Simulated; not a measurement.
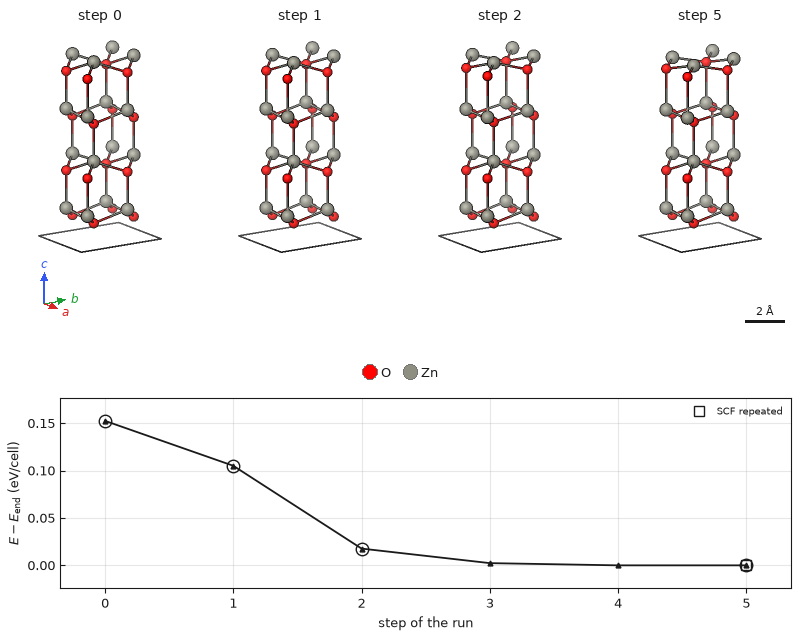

Frames of a constrained relaxation of a slab of composition ZnO (cut from the P6_3mc phase), marked on the history of the run. Style: ball-and-stick. Shown: the 2 × 2 repeat of the cell, outlined in the plane, without the vacuum, slightly off an axis.

Case: clean slab, lower half held. The slab is the (0 0 1) face of ZnO. 4 atoms are held fixed.

Theory: DFT PBEsol, scalar-relativistic, plane waves, PAW. Set-up: plane-wave cutoff 420 eV; k-point mesh 9 × 9 × 1; occupations gaussian; smearing width 0.05 eV; no spin polarisation; dipole correction; atoms relaxed in a fixed cell; force threshold 0.03 eV/Å; at most 70 steps.

> What happens along the run?

After 4 accepted moves (5 points after the start) the energy has fallen by 0.152 eV per cell of the calculation. Largest force component left free by the constraints: 1.1 eV/Å at the start, 0.015 eV/Å at the end. 1 step only repeated the SCF at the same geometry. A Zn atom moves most: 0.18 Å along the normal (−c). Largest moves by element: Zn 0.18 Å, O 0.11 Å. The cell doesn't change. Some distances before and after: O–Zn 1.976 → 2.151 Å, O–Zn 1.976 → 2.074 Å, O–Zn 1.969 → 1.895 Å, O–Zn 1.969 → 1.923 Å. Bond angles that change, for instance: Zn–O–Zn 108.7° → 100.2°, Zn–O–Zn 110.2° → 117.0°, O–Zn–O 110.2° → 117.0°. From step 0 to 1: a Zn atom moves most (0.04 Å), energy −47.4 meV per cell of the calculation. From step 1 to 2: an O atom moves most (0.15 Å), energy −87.4 meV per cell of the calculation. From step 2 to 5: a Zn atom moves most (0.15 Å), energy −17.7 meV per cell of the calculation.

```tsv
step	E − E(0), meV/atom	largest force component, eV/Å	note
0	0.00	1.0665	
1	-5.93	0.8601	
2	-16.85	0.2726	
3	-18.77	0.1018	
4	-19.06	0.0153	
5	-19.06	0.0154	same geometry, SCF repeated
```

Cost: a run of the PBEsol relaxation behind this (8 atoms in its input) took 55 s on 2 threads of Arm Neoverse V1, with a peak memory of 0.5 GiB. Launch command: `dft run input.yaml --threads 2 --pin off --max-ram 5120MiB --backend cpu --events-out ev --progress --plain --runs-dir out`. The host was shared, and the program was a development build.
